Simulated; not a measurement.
## Electronic structure of Ag3SI in real space

The calculation's input:

```
crystal:
  lattice:
    - [3.4483038316, 1.9908791454, 2.8359117628]
    - [-3.4483038316, 1.9908791454, 2.8359117628]
    - [0.0, -3.9817582908, 2.8359117628]
  atoms:
    - { symbol: Ag, position: [0.5335503376, 0.8801222916, 0.0223807831] }
    - { symbol: Ag, position: [0.0223807831, 0.5335503376, 0.8801222916] }
    - { symbol: Ag, position: [0.8801222916, 0.0223807831, 0.5335503376] }
    - { symbol: S, position: [0.0367397715, 0.0367397715, 0.0367397715] }
    - { symbol: I, position: [0.4961068163, 0.4961068163, 0.4961068163] }
basis:
  ecutwfc: 420
kpoints:
  mp_grid: { grid: [6, 6, 6] }
hamiltonian:
  xc: pbe
scf:
  occupations: { method: gaussian, width: 0.02 }
output:
  forces: true
  stress: true
  eigenvalues: true
  write_density: true
  write_potential: true
  elf: true
  volumetric_format: npy
relax:
  adjacent_minimum: "off"
  f_tol: 0.01
  max_steps: 30
  cell: { stress_tol: 0.1, fix: [volume] }
```

Command:

```sh
dft run input.yaml --threads 1 --pin off --max-ram 2560MiB --backend cpu --events-out ev --progress --plain --runs-dir out
```

Below, planes, directions and counts refer to the conventional cell (a = 6.91 Å, b = 6.91 Å, c = 8.47 Å, α = 90.00°, β = 90.00°, γ = 120.00°).

The fields are those of the relaxed geometry.

Space group R3; changed on purpose from its base cell (volume × 0.97, shape and atoms relaxed).

Computed with DFT PBE, scalar-relativistic, plane waves, PAW.

The density is the valence pseudo-density of a PAW calculation; it isn't the true density close to the nuclei.

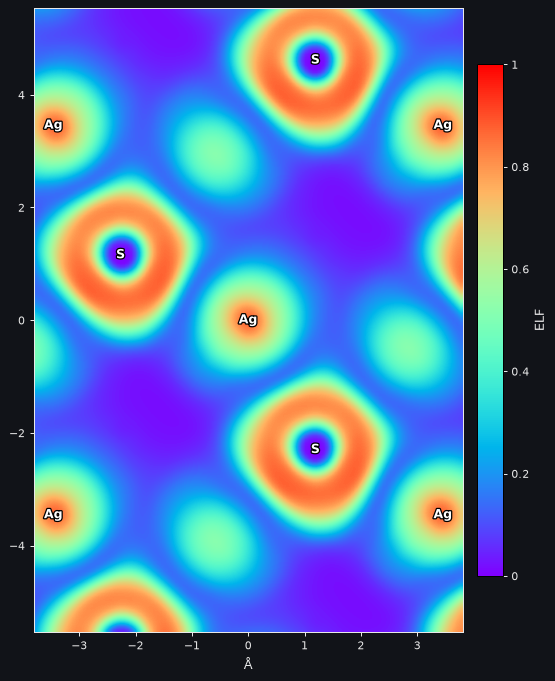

Figure 1. ELF on the (101) plane of the conventional cell.

Interpret the plot.

Atoms in the plane: Ag and S. Atoms just off the plane (Ag, 0.7 Å away) can leave unmarked features too. Ag–S (2.55 Å): the ELF peaks at about 0.85 in the valence shell of S, 0.8 Å from its nucleus, and drops to about 0.15 between the two atoms. Ag–S (2.59 Å): the ELF peaks at about 0.80 in the valence shell of S, 0.8 Å from its nucleus, and drops to about 0.15 between the two atoms. The features right at Ag lie inside the PAW spheres, where the map follows smoothed inner orbitals and isn't to be read closely.

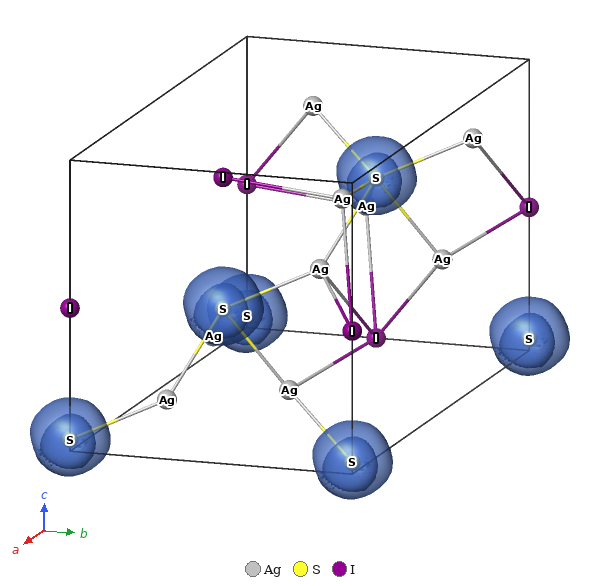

Figure 2. Isosurface of the ELF at 0.8 (blue), seen at an oblique angle. Only the valence region is drawn (cores and ρ < 0.01 e/Å³ removed). Sticks mark near contacts.

What do the ELF domains correspond to?

The ELF exceeds this value in three regions wrapped around S (the valence shell of each), counted in one cell of 15 atoms. Any copies at cell faces, edges or corners count once. Along the contacts the grid gives the following. Ag–I (2.99 Å): the ELF is about 0.30 at the midpoint and 0.15 at its lowest between the atoms.

Metal or insulator at this level of theory?

It is gapped, with a Kohn–Sham gap of 0.58 eV on the k-point mesh, an upper bound to the gap of this method.

The PBE fixed-volume relaxation behind this (5 atoms in its input) took 86 s (wall time) on one thread of Arm Neoverse V2, with a peak memory of 0.46 GiB. The host was shared with other jobs. The program was a development build.
